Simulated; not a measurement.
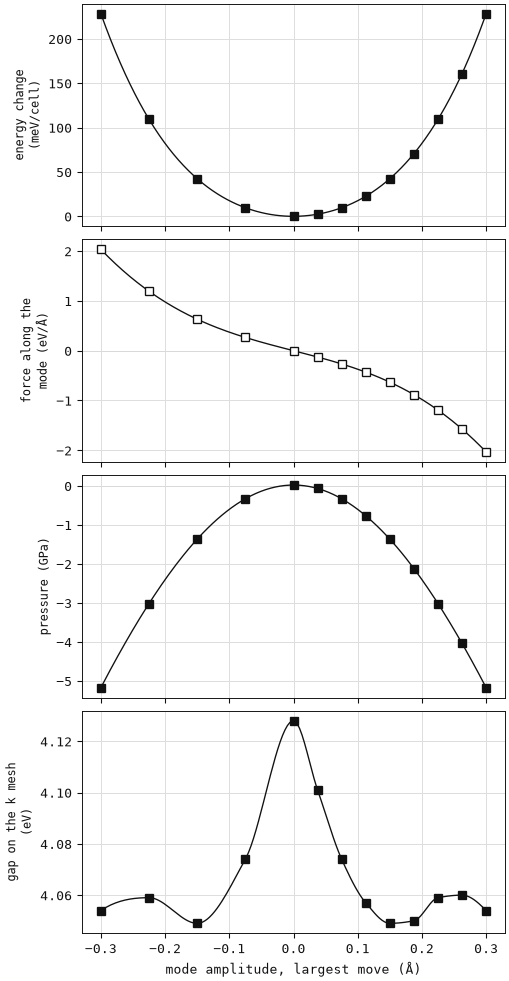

The picture above shows the energy change, force along the mode, pressure and gap on the k mesh against mode amplitude for ZrO₂, space group P4_2/mnm (No. 136).

The given structure:
```
CELL_PARAMETERS angstrom
4.86765 0.00000 0.00000
0.00000 4.86765 0.00000
0.00000 0.00000 3.25703
ATOMIC_POSITIONS crystal
Zr 0.00000 0.00000 0.00000
Zr 0.50000 0.50000 0.50000
O 0.69424 0.30576 0.00000
O 0.19424 0.19424 0.50000
O 0.80576 0.80576 0.50000
O 0.30576 0.69424 0.00000
```

Displacement pattern for amplitude 1 (x, y, z for each atom, in the order of the cell):
```json
{"atom": "Zr1", "x": "0.00", "y": "0.00", "z": "0.00"}
{"atom": "Zr2", "x": "0.00", "y": "0.00", "z": "0.00"}
{"atom": "O3", "x": "-0.71", "y": "-0.71", "z": "0.00"}
{"atom": "O4", "x": "-0.71", "y": "0.71", "z": "0.00"}
{"atom": "O5", "x": "0.71", "y": "-0.71", "z": "0.00"}
{"atom": "O6", "x": "0.71", "y": "0.71", "z": "0.00"}
```

How it was computed, with an electronic-structure code: a normal mode of the cell frozen into a crystal at growing amplitude, by plane-wave density functional theory with PAW datasets, free energies less that of the undisturbed cell, pressure positive in compression; scalar-relativistic. Level: r2SCAN, no spin polarisation.

wave cutoff 500 eV; k mesh 6×6×8; occupations Gaussian; smearing width 0.05 eV; k shift (0, 0, 0) (mesh steps); start relaxed.

The points at mode amplitude −0.225, −0.075, 0.15 and 0.3 follow from computed ones by symmetry.

> Is the given structure stable along this path?

Yes: the energy rises on both sides of the starting structure, which is therefore a minimum along this path.

> How does the force along the mode vary with mode amplitude?

It falls from 2.03 eV/Å at mode amplitude −0.3000 Å to −2.03 eV/Å at 0.3000 Å, and changes sign near 0.000 Å.

> Read off the course of the pressure.

It goes from −5.174 GPa at mode amplitude −0.3000 Å to −5.174 GPa at 0.3000 Å, not monotonically, with a high of 0.021 GPa at 0.0000 Å.

Run times: 8 of the runs behind this (r2SCAN single point; inputs of 6 atoms) took 7.4 to 11 s of wall time each (median 8.4 s), on 2 threads of AMD EPYC 7R32 (Zen 2) or Intel Xeon Platinum 8488C (Sapphire Rapids). Launch command: `dft run input.yaml --threads 2 --pin off --max-ram 5120MiB --backend cpu --events-out ev --progress --plain --runs-dir out`. The hosts were shared, so the times are rough. The program was a development build.
